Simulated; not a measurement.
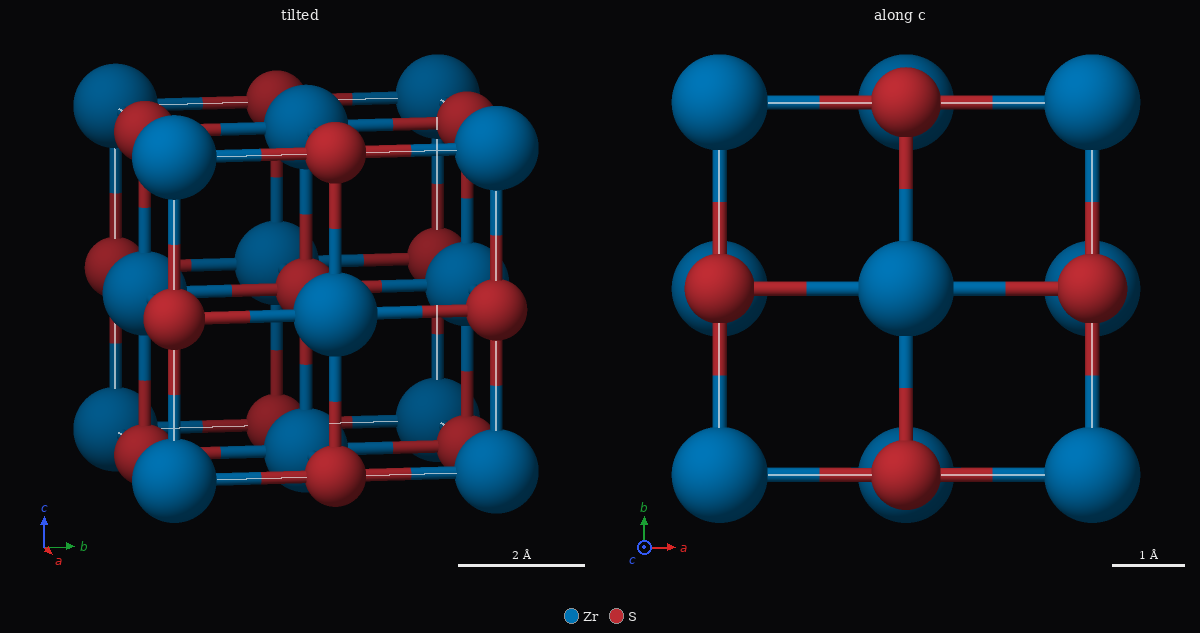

Ball-and-stick drawing of the structure, looking slightly off an axis and along the c axis. The box is the conventional unit cell; atoms on or close to its faces, edges and corners are drawn wherever they repeat. Cell: a = 5.22 Å, b = 5.22 Å, c = 5.22 Å, α = 90.00°, β = 90.00°, γ = 90.00°.

Origin of the cell: a structure as deposited in the Crystallography Open Database. Earlier steps of the study may have refined or changed the cell and positions. A calculation with the program used it as input.

Q: Characterise what is shown.

A: Chemical formula ZrS. It is face-centred cubic, space group Fm-3m (No. 225). The structure is of the kind named rock salt (NaCl type). It has 8 atoms to the cell (4 Zr, 4 S). Zr is coordinated by six S in an octahedral arrangement at about 2.6 Å. Around each S lie six Zr in an octahedral arrangement at about 2.6 Å. Some metal-metal contacts may not be counted. The bonds build a three-dimensional framework.

Method used: DFT r2SCAN, scalar-relativistic, plane waves, PAW. It ran with a kinetic-energy cutoff of 500 eV, k-points about 0.15 Å⁻¹ apart, Gaussian smearing of 0.1 eV, no spin polarisation.

Q: Metal or not?

A: No gap: in this calculation bands cross the Fermi level.

Q: What charge does Bader's analysis assign to each element?

A: Zr +1.68 e; S -1.68 e.

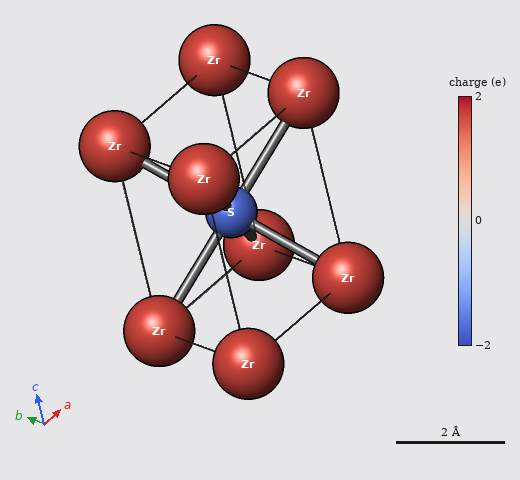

The atoms coloured by those charges. The run's cell of 2 atoms is drawn, so axes and origin can differ from the first picture.

Q: Has the structure come to rest?

A: Yes. All forces vanish to within 0.01 eV/Å. The pressure is 0.0 GPa, close to zero.

Run time: a run of the r2SCAN single point behind this (2 atoms in its input) needed 25 s of wall time on one thread of Arm Neoverse V2, with a peak memory of 0.42 GiB. Launch command: `dft run input.yaml --threads 1 --pin off --max-ram 2560MiB --backend cpu --events-out ev --progress --plain --runs-dir out`. The host was shared, so the time is rough. The program was a development build.
